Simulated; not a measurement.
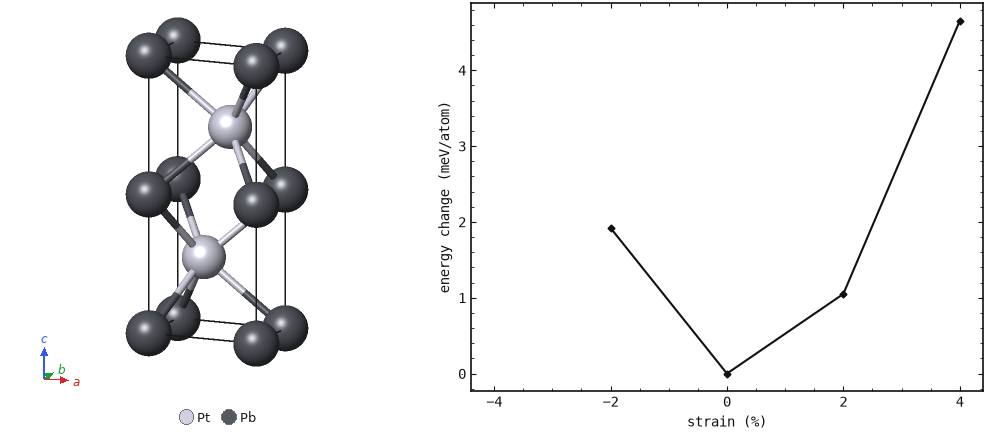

The plot gives the computed energy change against strain for PtPb, space group P6_3/mmc (No. 194). The cell is drawn beside the plot.

Cell as given: a = 3.743 Å, b = 3.743 Å, c = 7.266 Å, α = 90.00°, β = 90.00°, γ = 120.00°; 4 atoms.

Computed with an electronic-structure code: energy, stress and cell of a relaxed crystal along a series of strains, atoms and what the cell freedom names relaxed within the symmetry; plane waves with PAW datasets, Γ-centred k mesh; energies extrapolated to zero smearing. Level: PBEsol, no spin polarisation.

```json
{"setting": "wave cutoff", "value": "420 eV"}
{"setting": "k mesh", "value": "18×18×8"}
{"setting": "occupations", "value": "Gaussian"}
{"setting": "smearing width", "value": "0.1 eV"}
{"setting": "strain kind", "value": "uniaxial along c"}
{"setting": "cell freedom", "value": "lengths a and b free, angles held"}
```

The point at strain −4 % is left out of the plot. What does the calculation give there?

```csv
strain (%),energy change (meV/atom)
-4,6.89
```

Wall-clock times with 4 atoms in the input: PBEsol single point, 30 s; PBEsol cell relaxation (4 runs), 6.8 to 7.3 min each. They ran on one thread of Arm Neoverse V1. The times give a sense of scale, and aren't a controlled comparison. The hosts were shared, and the program was a development build.
